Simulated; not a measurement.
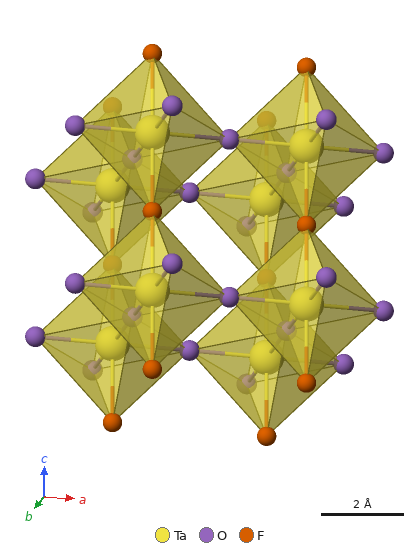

Reference structure: a symmetric starting cell of TaO2F. A polyhedral model of the cell of the calculation, seen from a free direction.

These are results of an electronic-structure code, DFT PBEsol, scalar-relativistic, plane waves, PAW, not measurements. Set-up: plane-wave cutoff 420 eV; k-point mesh 8 × 8 × 8; occupations gaussian; smearing width 0.02 eV; no spin polarisation.

Now this is done to it. The cell is strained by +6.9 % along c and −2.1 % across it (volume +2.6 %), the atoms keeping their fractional coordinates. No relaxation follows. The starting cell wasn't computed here and needn't be at equilibrium, so the pressure needn't be due to the change alone.

### What does the calculation give for the changed structure?

The pressure is −2.0 GPa (not all of it need come from the change, since the unchanged cell can be under pressure at this level too). The principal stresses (compression positive) are −18.9 GPa along c and 6.4 GPa across it. All forces vanish by symmetry. Some distances before and after: F–Ta 2.055 → 2.197 Å, O–Ta 1.945 → 1.904 Å. The space group stays P4/mmm (No. 123).

Drawn alike, the variant:

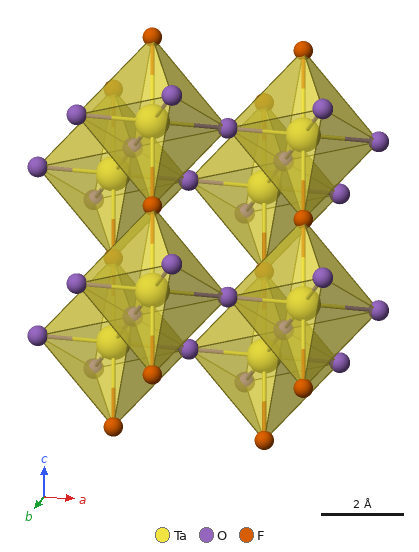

Timing: the PBEsol single point behind this (4 atoms in its input) took 3.8 s (wall time) on one thread (processor not recorded). The program was a development build.
